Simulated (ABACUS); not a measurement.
**A series of single points on SnSeS**

System: SnSeS (P3m1, 3 atoms in the cell).
Method: Kohn-Sham DFT of a periodic cell, PBE, PseudoDojo NC SR 0.4.1 PBE standard, no spin polarisation (ABACUS 3.10.1).

The 7 runs differ only in the geometry, by an even scaling of the cell at fixed fractional positions. The structure derives from a Materials Project entry.

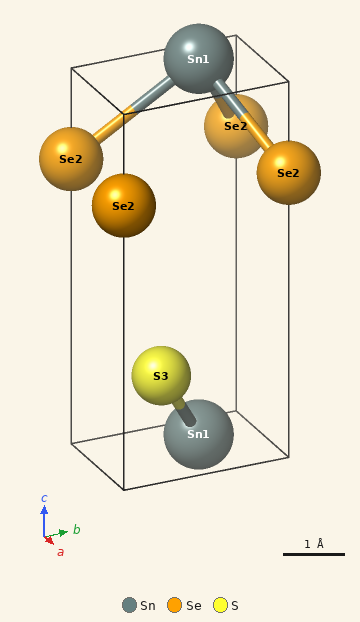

Figure 1. The structure of run 4 (ball-and-stick view of the cell of the calculation, seen slightly off an axis; atoms are numbered from 1 in the order of the input).

**Input file of run 4**
```
INPUT_PARAMETERS
suffix              SnSeS
calculation         scf
basis_type          pw
pseudo_dir          ./
symmetry            1
dft_functional      pbe
ecutwfc             87
pseudo_rcut         10
nspin               1
nbands              22
ks_solver           dav
smearing_method     fd
smearing_sigma      0.00367493
scf_thr             1e-08
scf_nmax            100
mixing_type         broyden
mixing_beta         0.7
cal_force           1
cal_stress          1
kpar                4
```

**File STRU of run 4**
```
ATOMIC_SPECIES
Sn 118.7100 Sn.upf
Se 78.9710 Se.upf
S 32.0600 S.upf

LATTICE_CONSTANT
1.8897261246

LATTICE_VECTORS
3.7602027100 0.0000000000 0.0000000000
-1.8801013550 3.2564310702 0.0000000000
0.0000000000 0.0000000000 6.3640250100

ATOMIC_POSITIONS
Direct

Sn
0.0
1
0.3333333333 0.6666666667 0.0076460600 1 1 1

Se
0.0
1
0.0000000000 0.0000000000 0.7577104000 1 1 1

S
0.0
1
0.6666666667 0.3333333333 0.2346445400 1 1 1
```

**File KPT of run 4**
```
K_POINTS
0
Gamma
8 8 4 0 0 0
```

Command:
```bash
OMP_NUM_THREADS=1 mpirun -np 4 abacus > log
```

Run 3 differs from it as follows:
```diff
-3.7602027100 0.0000000000 0.0000000000
--1.8801013550 3.2564310702 0.0000000000
-0.0000000000 0.0000000000 6.3640250100
+3.7349656898 0.0000000000 0.0000000000
+-1.8674828449 3.2345751696 0.0000000000
+0.0000000000 0.0000000000 6.3213121458
```

**Results, with one run withheld**

```csv
run,volume per atom (Å³),"free energy per atom, from the lowest run given (meV)",pressure (GPa),gap on the mesh (eV)
1,24.417,49.93,7.23,1.10
2,24.936,29.57,5.35,1.06
3,25.456,?,?,?
4,25.975,5.54,2.17,0.99
5,26.495,0.71,0.83,0.95
6,27.015,0.00,−0.37,0.92
7,27.534,2.97,−1.44,0.88
```

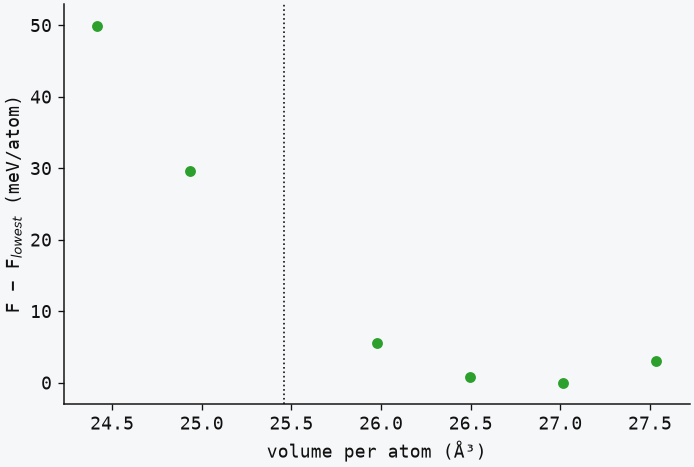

Figure 2. Free energy per atom of the runs given; the dotted line marks run 3.

What should run 3 give?

A cubic polynomial in V^(−2/3) (the Birch–Murnaghan form), fitted to the 6 runs given, misses them by under 0.01 meV per atom. With x = V^(−2/3) − 0.11387 Å⁻², it reads F = 4.8859 + 4359.6 x + 9.4356e+05 x² + 3.3949e+06 x³ (meV per atom). At run 3 it gives 14.96 meV per atom, and the run itself gives 14.98. The slope of the fit gives a pressure −dF/dV of 3.67 GPa there, and the run prints 3.67 GPa. The fit has its minimum at 26.848 Å³ per atom, where V d²F/dV² gives 60.7 GPa. Cell shape and fractional positions are held, so this is the stiffness under even scaling; the relaxed bulk modulus wasn't computed and can be far lower in a crystal of layers, chains or molecules like this one. The gap on the mesh goes, without turning, from 1.10 eV in run 1 to 0.88 eV in run 7; run 3 has 1.02 eV. These are gaps of this functional on this mesh, which can miss the band edges; they aren't the measured gap.

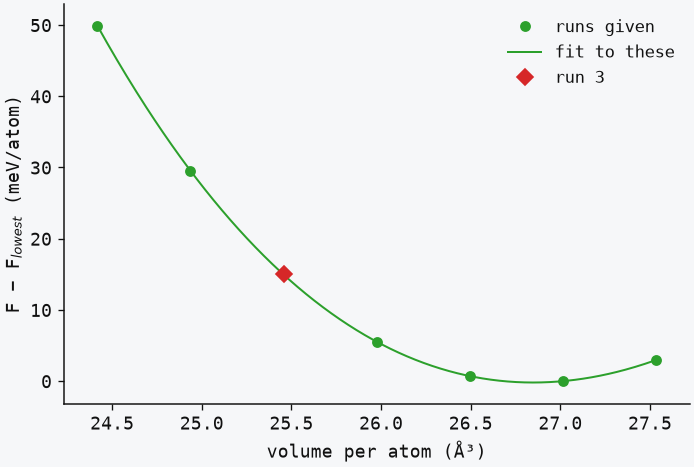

Figure 3. The fit and the withheld run.

**Some lines of the output (run 3)**
```
[...]
                             Volume (A^3) = 76.3679
 E_Fermi        0.5352468934         7.2824075877
 E_Fermi        0.5533963609         7.5293437610
 E_Fermi        0.5526964606         7.5198211281
 E_Fermi        0.5528897276         7.5224506612
 E_Fermi        0.5537962575         7.5347846325
 E_Fermi        0.5537870071         7.5346587746
 E_Fermi        0.5538597136         7.5356479980
 E_KS(sigma->0) -422.2321023781      -5744.7624708616
 E_Fermi        0.5538666010         7.5357417061
 final etot is -5744.7624727 eV
 EFERMI = 7.5357417061 eV
 TOTAL-PRESSURE: 36.720449 KBAR
 !FINAL_ETOT_IS -5744.7624727393886133 eV
```

Run times: 7 timed runs behind this (PBE equation of state; inputs of 3 atoms) took 18 to 20 s of wall time each (median 19 s), on 4 MPI ranks of AMD EPYC 7R13 (Zen 3). The hosts were shared with other jobs.
